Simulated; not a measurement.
Run report: Ta23NbN24, geometry relaxation (part 3 of 3)

The same run, continued: Ta23NbN24 (defect cell, 48 atoms in the cell); DFT PBE, scalar-relativistic, plane waves, PAW, spin-polarised; cutoff 420 eV, 2×2×2 k-mesh, Gaussian smearing of 0.05 eV, collinear spins. The structure derives from an entry of the Crystallography Open Database. The run did not end well.

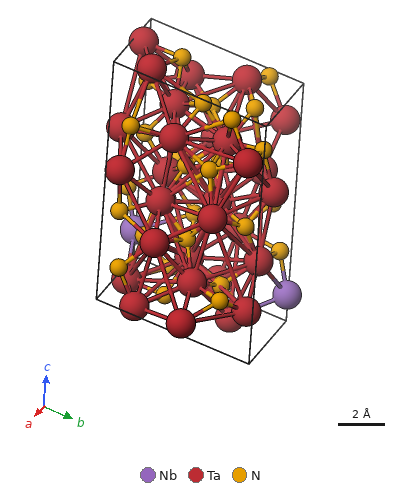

Figure 1. The geometry at step 20 of the log (ball-and-stick view of the cell of the calculation, seen slightly off an axis).

**Output, continued**
```
--- Forces (eV/Å), atoms counted from 1 ---
  atom   1  Nb    -0.91636667     0.14936671     0.49055944
  atom   2  Ta    -0.00989334     0.28864128    -0.21943895
  atom   3  Ta    -0.01549019    -0.18920468     0.09192729
  atom   4  Ta    -0.33613316    -0.16786835    -0.01139499
  atom   5  Ta     0.32492406    -0.13993576    -0.03924203
  atom   6  Ta    -0.18237207     0.05115615     0.10312814
  atom   7  Ta     0.13204188    -0.27539988    -0.16849055
  atom   8  Ta    -0.25408125    -0.24294341     0.57408822
  atom   9  Ta     0.24356243     0.22401509    -0.29809467
  atom  10  Ta     0.07213769     0.14219843    -0.19814425
  atom  11  Ta    -0.41926459    -0.25750817    -0.61002807
  atom  12  Ta    -0.16345788     0.13072778    -0.18291821
  atom  13  Ta    -0.07307505     0.20926781    -0.01604901
  atom  14  Ta    -0.21412760     0.15837164    -0.18012983
  atom  15  Ta    -0.35465481    -0.26454350    -0.20538030
  atom  16  Ta     0.07960481     0.24957432    -0.13295022
  atom  17  Ta     0.08320497    -0.12590384    -0.35834684
  atom  18  Ta    -0.17656129    -0.06711496     0.06964333
  atom  19  Ta    -0.14612998    -0.29806618     0.21603100
  atom  20  Ta    -0.27021517    -0.03837978    -0.15155761
  atom  21  Ta     0.01200154     0.05516671    -0.11984388
  atom  22  Ta     0.20376733    -0.32204757    -0.17405364
  atom  23  Ta     0.01970762    -0.28922275     0.35930526
  atom  24  Ta     0.08332711    -0.01048297    -0.03338964
  atom  25  N      0.20791780     0.26454676    -0.04616600
  atom  26  N      0.00588906    -0.18792334    -0.09998190
  atom  27  N      0.18580856     0.06790281    -0.03518905
  atom  28  N      0.20158953    -0.04168640    -0.00036466
  atom  29  N     -0.00532596     0.04217717     0.36452800
  atom  30  N      0.10848538     0.41198501    -0.29409051
  atom  31  N      0.11622199     0.05220413     0.16883216
  atom  32  N      0.56707107     0.14210560     0.00029854
  atom  33  N     -0.03485699     0.31721894     0.04038187
  atom  34  N     -0.34580654     0.26320415     0.22645415
  atom  35  N     -0.14042303    -0.02426571    -0.39603807
  atom  36  N     -0.02385372    -0.04215152    -0.02302500
  atom  37  N      0.04858381    -0.01069480     0.11157018
  atom  38  N      1.14564699    -0.45667990     0.32829865
  atom  39  N      0.26184181     0.18034314    -0.09585865
  atom  40  N      0.14236070    -0.02683475     0.07698608
  atom  41  N     -0.10050433     0.26359816    -0.06993171
  atom  42  N      0.16603524    -0.02232089    -0.16040841
  atom  43  N      0.27406218    -0.39979460    -0.01937149
  atom  44  N      0.16016069     0.22495564    -0.02298245
  atom  45  N     -0.29967786    -0.15057821     0.23899429
  atom  46  N      0.02453524    -0.10493785     0.40367712
  atom  47  N     -0.10925143     0.20379670     0.10562362
  atom  48  N     -0.27910626     0.06396304     0.39253440
  max |Σ_I F_I| component: 1.40e-4 eV/Å
End of that report.
Error: geometry relaxation did not converge after 30 steps: max|allowed force component| = 1.15e0 eV/Å (threshold 5.0e-2). Raise `relax.max_steps` over both its present limit and 30, loosen `relax.f_tol`, or start from a geometry closer to equilibrium. Where this run's directory can be resumed (`checkpoint.write`), a resume goes on for up to `relax.max_steps` more
```

**Trajectory as extended XYZ (Å, eV, eV/Å), 4 of the 30 frames kept, from step=1 to step=30**
```
48
Lattice="-4.5750 2.6414 4.9400 4.5750 -2.6414 4.9400 4.5750 7.9241 -4.9400" Properties=species:S:1:pos:R:3:forces:R:3 step=1 energy=-242178.63172
Nb   -0.0142    1.7477    0.0237    0.5348  -0.4203   2.2657
Ta    0.0000    1.7609    4.9400    0.1620   0.0173   2.3875
Ta    3.0734    1.8041    4.9041    0.4121  -2.8447   2.8102
Ta    3.0657    1.7730   -0.0025    0.3607  -0.3019   2.6677
Ta    1.5250    4.4023    4.9400    0.1354  -0.0418   2.7651
Ta    1.5339    4.4185    0.0408    0.6484   0.0194   1.8606
Ta    4.5750    4.4023    0.0000    0.2549  -0.0502   2.5909
Ta    0.0000    7.0437    0.0000    0.3323   0.0727   2.6754
Ta    3.0500    7.0437    0.0000    0.1550  -0.1189   2.6388
Ta    7.6278    4.3993    0.0356    0.1910   0.8792   1.2317
Ta   -3.0325    1.7473    4.9649   -0.8448   1.0223   1.2450
Ta    1.5083   -0.8799    4.9460    1.0180  -0.3742   2.3168
Ta    1.5631    0.8671    2.4731   -1.1219   0.1458   2.8871
Ta    1.5174    0.8429    7.3933    0.9333   1.4271   3.4863
Ta   -0.0521    3.5111    2.4464    1.5282   0.5521   2.7493
Ta    4.5357    0.9016    2.4325    1.0636  -2.0775   3.3288
Ta   -1.5250    6.1632    2.4700   -0.0644   0.3746   2.2254
Ta    3.0500    3.5218    2.4700   -0.0019   0.4597   2.3854
Ta    6.1000    3.5218    2.4700   -0.3252   0.0323   2.5649
Ta    1.5250    6.1632    2.4700   -0.0605   0.2318   2.6156
Ta    4.5750    6.1632    2.4700   -0.4310  -0.2785   2.5564
Ta    4.5750    6.1632   -2.4700   -0.5377  -0.1926   2.6146
Ta   -1.6009    0.9119    7.3301    3.8272  -1.5516   4.0959
Ta   -1.5395    0.8627    2.4753    0.8352   1.1430   1.8349
N     0.0381    1.7610    1.9283   -0.3466  -1.1416  -1.9554
N     0.0233    1.7171    6.8232   -0.5225   0.9900  -1.1324
N    -1.5250    4.4023    1.9019   -1.7388   0.5401  -3.1050
N     3.0500    1.7609    1.9019   -0.7710   1.2850  -3.3760
N     6.1000    1.7609    1.9019    0.0690  -0.3242  -2.1544
N     1.5250    4.4023    1.9019   -0.8179  -0.6462  -1.0878
N     4.5750    4.4023    1.9019    0.0881   0.0518  -2.4964
N     0.0000    7.0437    1.9019   -0.1866  -0.1185  -2.4185
N     3.0500    7.0437    1.9019    0.4414  -0.0382  -2.0145
N     3.0500    7.0437   -3.0381    0.2053  -0.4323  -2.0169
N     1.5250   -0.8805    1.9019   -3.3315   1.6512  -2.8402
N     1.5250   -0.8805    6.8419    0.0157  -0.9967  -2.8063
N     1.5250    0.8805    4.3719    0.4790   0.2299  -2.0252
N    -3.0127    3.5341    4.3689   -1.1893  -0.2271  -2.6124
N     0.0000    3.5218    4.3719    0.2395  -0.1702  -3.2597
N     4.6287    0.8853    4.3831   -0.6145  -0.7813  -3.2179
N     3.0500    3.5218   -0.5681   -0.7715   0.5286  -2.7182
N     3.0500    3.5218    4.3719   -0.2840   1.5991  -2.9312
N     1.5250    6.1632   -0.5681   -0.1075  -0.1364  -2.7640
N     1.5250    6.1632    4.3719    0.2766   0.3215  -2.5353
N     4.5750    6.1632    4.3719   -0.1784   0.6352  -2.5438
N     4.5750    6.1632   -0.5681   -0.1872  -0.1538  -2.7045
N     3.0440   -1.7403    4.3441   -0.1208  -0.8413  -3.4270
N    -1.5250    0.8805    4.3719    0.3487   0.0506  -2.6536
48
Lattice="-4.5750 2.6414 4.9400 4.5750 -2.6414 4.9400 4.5750 7.9241 -4.9400" Properties=species:S:1:pos:R:3:forces:R:3 step=11 energy=-242211.42855 accepted=F
Nb    0.1082    1.4721    0.3427   -0.0153   0.2256  -0.1989
Ta    0.0496    1.9238    5.2975    0.0319  -0.2092  -0.3029
Ta    3.2733    1.4079    4.8028    0.2264   0.2940  -0.0622
Ta    3.5125    1.6273   -0.3055    0.1889   0.0046  -0.1408
Ta    1.6155    4.4306    5.2639   -0.2286  -0.0676   0.0510
Ta    1.5282    4.1258    0.1219    0.2280  -0.3553   0.0536
Ta    5.0833    4.1796   -0.2501    0.4511  -0.1872   0.2198
Ta    0.2599    6.8390   -0.2124    0.2252   0.2557   0.4394
Ta    2.9612    7.1673    0.0526    0.3619  -0.1499  -0.5208
Ta    7.8872    4.1776    0.4825   -0.8135   1.1570  -1.2177
Ta   -2.5377    1.7526    4.7191   -0.2125   0.1991   0.1627
Ta    1.8814   -1.2633    4.8347    0.2840   0.0393   0.2668
Ta    1.2050    1.0672    3.0227    1.6900   0.0935  -1.3722
Ta    1.6078    0.7733    7.3118   -0.1260  -0.3843   0.0893
Ta   -0.1472    3.9251    2.2380    0.0481   0.2439   0.2150
Ta    3.9933    1.0850    2.2469   -0.1977   0.1886   0.0253
Ta   -1.3866    6.4111    2.6040   -0.0336   0.4823  -0.5148
Ta    2.7460    3.5035    2.8569    0.3663   0.0671  -0.5164
Ta    5.5591    3.4920    2.2979    0.1103   0.2659  -0.0502
Ta    1.2064    6.6553    2.2227    0.0345  -0.0100  -0.2992
Ta    4.1955    6.0241    2.7116    0.1273  -0.3508  -0.0666
Ta    4.5902    6.4577   -2.0193    0.1688  -0.3677  -0.6694
Ta   -1.9120    1.2680    7.2067   -0.4423   0.2670   0.3224
Ta   -1.8343    0.8542    2.3563   -0.3009   0.6146   0.0614
N    -0.2751    2.0090    2.1337   -0.4352  -0.0785   0.1601
N    -0.0052    1.7755    7.2436    0.1781  -0.1677  -0.1292
N    -1.8752    4.8118    1.6770   -0.0717  -0.4587  -0.0740
N     2.2761    2.0995    1.4447    0.0256   0.2760   0.2214
N     5.9121    1.5456    2.2761    0.0827  -0.0333  -0.0463
N     1.5588    4.7630    1.9239    0.1533   0.2060  -0.1072
N     3.9887    4.4378    1.5606    0.3922   0.0575   0.2796
N    -0.4811    7.8165    1.4473    1.0429  -1.8808   1.2033
N     3.0346    7.3152    1.9340    0.2864  -0.1383  -0.0712
N     2.7629    6.9038   -2.5125    0.1516  -0.4072   0.1346
N     0.8794   -0.3002    1.4665    0.0466  -0.0890   0.2565
N     1.0302   -0.9857    6.7275    0.3024   0.0507   0.0514
N     1.5174    0.6650    5.0259   -0.1203  -0.0454  -0.0952
N    -2.8799    3.6072    4.2673    0.1066   0.2466   0.1762
N     0.8209    3.1933    3.9130   -0.4499  -0.2666   0.1347
N     4.8071    0.4208    4.0969    0.0490   0.0216   0.1061
N     3.2533    3.5337   -0.4541   -0.4604   0.2778  -0.1698
N     3.1647    3.3514    4.7569   -0.1854   0.1166   0.3450
N     1.8823    5.7608   -0.7885   -0.2827   0.0392   0.6287
N     2.3607    5.8273    3.8966   -0.9285  -0.1205   0.7739
N     4.9287    6.1632    4.4629   -0.3125  -0.3189  -0.4503
N     4.5465    6.0474   -0.1072   -0.5723   0.5171   0.0778
N     3.4602   -2.2036    4.0754    0.3581   0.1266   0.0027
N    -0.5815    0.5768    3.9436   -1.5227  -0.2487   0.6146
48
Lattice="-4.5750 2.6414 4.9400 4.5750 -2.6414 4.9400 4.5750 7.9241 -4.9400" Properties=species:S:1:pos:R:3:forces:R:3 step=20 energy=-242214.50889
Nb    0.1152    1.4352    0.1152   -0.5413  -0.2801  -0.2009
Ta   -0.0799    1.8181    5.4199    0.2977   0.1636  -0.1071
Ta    3.3766    1.3078    5.2194   -0.0727  -0.2820  -0.4351
Ta    3.2392    1.4690   -0.2275    0.2088   0.2143  -0.0223
Ta    1.3733    4.4726    5.1576   -0.1806  -0.0405  -0.1460
Ta    1.8640    3.9809    0.3787   -0.0726  -0.3393   0.0496
Ta    4.8166    4.1240   -0.4073    0.1190   0.0902   0.0326
Ta    0.1476    6.8009   -0.2150    0.1075   0.0081  -0.2319
Ta    2.8660    6.8563   -0.2023   -0.1950  -0.1583  -0.5473
Ta    7.8457    4.1419    0.4418   -0.2859  -0.1613   0.0158
Ta   -2.7245    1.4097    4.8810    0.2451  -0.4098   0.7287
Ta    1.8564   -1.2625    4.8921    0.5251  -0.0150  -0.5407
Ta    1.1690    1.2108    3.0036    0.1258  -0.0131  -0.2488
Ta    1.5063    0.5934    7.2122    0.0201   0.2776  -0.1010
Ta    0.2878    4.3540    2.5189    0.9671   0.2096  -0.0864
Ta    4.0433    1.1646    2.4328   -0.3155  -0.0454   0.4047
Ta   -1.3661    6.5803    2.1774   -0.0087   0.0757  -0.2195
Ta    2.7682    3.4680    3.0081   -0.1385  -0.0227  -0.2509
Ta    5.5708    3.5166    2.2435    0.3286   0.2898   0.3255
Ta    1.4370    7.0567    2.1534    0.1666   0.0922   0.2601
Ta    3.8697    5.9742    2.4597    0.0050   0.1873   0.5606
Ta    4.6844    6.5393   -2.0325    0.2960   0.0649   0.0312
Ta   -1.8309    1.5561    7.3909    0.0264   0.0533  -0.0199
Ta   -1.6627    0.8589    2.3120   -0.0414   0.0355  -0.1009
N    -0.3397    2.3671    1.8389   -0.0488  -0.0194   0.2746
N     0.1617    1.8865    7.4027   -0.1553   0.0728  -0.1096
N    -1.6270    4.5316    2.2541   -0.6593  -0.3380  -0.0202
N     2.4012    2.1185    1.4859    0.0223  -0.2504  -0.2316
N     5.9077    1.5185    2.1978   -0.1611  -0.1032  -0.1939
N     2.0112    5.1746    1.9225    0.0387  -0.0693  -0.0398
N     3.9335    4.2134    1.4514    0.0583  -0.1040  -0.1790
N    -0.1926    7.9719    1.3638    0.1053   0.0117  -0.0645
N     3.3590    7.7141    1.5299   -0.5546   0.1688  -0.0747
N     2.8037    6.8272   -2.4284   -0.2793   0.1884  -0.1494
N     0.9454   -0.1599    1.4594    0.0069   0.0425   0.2871
N     1.1117   -1.3216    6.8195    0.1094   0.0079   0.4825
N     1.5160    0.7229    5.0439   -0.1611   0.0541   0.1103
N    -2.9437    3.1915    4.1950    0.0505   0.1394  -0.2881
N     0.6387    3.0045    3.9725    0.1309   0.1730  -0.0271
N     4.9440    0.6152    4.3094    0.4300   0.5779  -0.0204
N     3.1061    3.3166   -0.9180   -0.1226   0.3442   0.5407
N     2.9901    3.2657    5.0630    0.0491   0.0961   0.3763
N     1.5691    5.5258   -0.7830   -0.3390  -0.0099   0.0997
N     2.0857    6.1080    3.9641    0.2244  -0.2326   0.0127
N     4.7259    6.1088    4.1474   -0.0317  -0.2520  -0.3309
N     4.5916    6.0392   -0.0628   -0.0447  -0.0105   0.2926
N     3.4116   -2.2871    4.0276   -0.1582  -0.3296   0.1075
N    -0.7514    0.6121    4.0267   -0.0990  -0.1529  -0.0030
48
Lattice="-4.5750 2.6414 4.9400 4.5750 -2.6414 4.9400 4.5750 7.9241 -4.9400" Properties=species:S:1:pos:R:3:forces:R:3 step=30 energy=-242220.20772
Nb    0.2699    1.2999   -0.3397   -0.9164   0.1494   0.4906
Ta   -0.3388    1.6577    5.3274   -0.0099   0.2886  -0.2194
Ta    3.4211    1.1858    5.3669   -0.0155  -0.1892   0.0919
Ta    3.1785    1.5025   -0.1249   -0.3361  -0.1679  -0.0114
Ta    1.1911    4.3513    5.3241    0.3249  -0.1399  -0.0392
Ta    1.7802    3.8821    0.5732   -0.1824   0.0512   0.1031
Ta    4.7231    4.3131   -0.1573    0.1320  -0.2754  -0.1685
Ta    0.2379    6.3180    0.1247   -0.2541  -0.2429   0.5741
Ta    2.7509    6.8988   -0.4270    0.2436   0.2240  -0.2981
Ta    7.6162    3.8929    0.3317    0.0721   0.1422  -0.1981
Ta   -3.4374    1.1164    4.8675   -0.4193  -0.2575  -0.6100
Ta    1.9576   -1.3124    4.8768   -0.1635   0.1307  -0.1829
Ta    1.2926    1.3194    3.0938   -0.0731   0.2093  -0.0160
Ta    1.5863    0.6030    7.2597   -0.2141   0.1584  -0.1801
Ta    0.4511    4.6966    2.6376   -0.3547  -0.2645  -0.2054
Ta    4.0583    1.1906    2.5772    0.0796   0.2496  -0.1330
Ta   -1.3850    6.7319    2.3822    0.0832  -0.1259  -0.3583
Ta    2.8460    3.5874    3.2359   -0.1766  -0.0671   0.0696
Ta    5.5538    3.5958    2.3465   -0.1461  -0.2981   0.2160
Ta    1.7364    7.2551    2.6426   -0.2702  -0.0384  -0.1516
Ta    4.1003    6.3299    2.0824    0.0120   0.0552  -0.1198
Ta    4.6793    6.5863   -1.9834    0.2038  -0.3220  -0.1741
Ta   -1.9134    1.7563    7.3879    0.0197  -0.2892   0.3593
Ta   -1.1671    1.0477    1.9538    0.0833  -0.0105  -0.0334
N     0.1538    2.6070    1.5951    0.2079   0.2645  -0.0462
N     0.0828    1.8161    7.3442    0.0059  -0.1879  -0.1000
N    -1.5289    4.5220    2.4463    0.1858   0.0679  -0.0352
N     2.5925    2.2667    1.6872    0.2016  -0.0417  -0.0004
N     5.8832    1.4424    2.2482   -0.0053   0.0422   0.3645
N     1.8548    5.7610    1.3653    0.1085   0.4120  -0.2941
N     3.8198    4.3815    1.6423    0.1162   0.0522   0.1688
N    -0.0456    7.9305    1.3633    0.5671   0.1421   0.0003
N     2.8279    8.1842    1.0761   -0.0349   0.3172   0.0404
N     2.7998    6.9755   -2.6384   -0.3458   0.2632   0.2265
N     0.8681    0.0013    1.4989   -0.1404  -0.0243  -0.3960
N     1.4689   -1.4058    7.1176   -0.0239  -0.0422  -0.0230
N     1.4477    0.7867    5.1699    0.0486  -0.0107   0.1116
N    -2.4821    2.6605    4.1738    1.1456  -0.4567   0.3283
N     0.5143    3.0302    3.9886    0.2618   0.1803  -0.0959
N     4.9791    0.6156    4.2733    0.1424  -0.0268   0.0770
N     3.1247    3.3490   -0.7228   -0.1005   0.2636  -0.0699
N     2.8613    3.2442    5.3116    0.1660  -0.0223  -0.1604
N     1.6784    5.3643   -0.9172    0.2741  -0.3998  -0.0194
N     1.6996    5.7060    3.9549    0.1602   0.2250  -0.0230
N     4.2776    5.3150    3.8295   -0.2997  -0.1506   0.2390
N     4.5579    6.3157    0.0718    0.0245  -0.1049   0.4037
N     3.4217   -2.6812    3.6494   -0.1093   0.2038   0.1056
N    -0.5137    0.4977    3.7285   -0.2791   0.0640   0.3925
```

Run time: the run behind this (48 atoms in its input) lasted 28 min of wall time on 8 threads of AMD EPYC 7R43 (Zen 3), with a peak memory of 5.3 GiB. Launch command: `dft run input.yaml --threads 8 --pin off --max-ram 16384MiB --backend cpu --events-out ev --progress --plain --runs-dir out`. The host was shared, and the program was a development build.
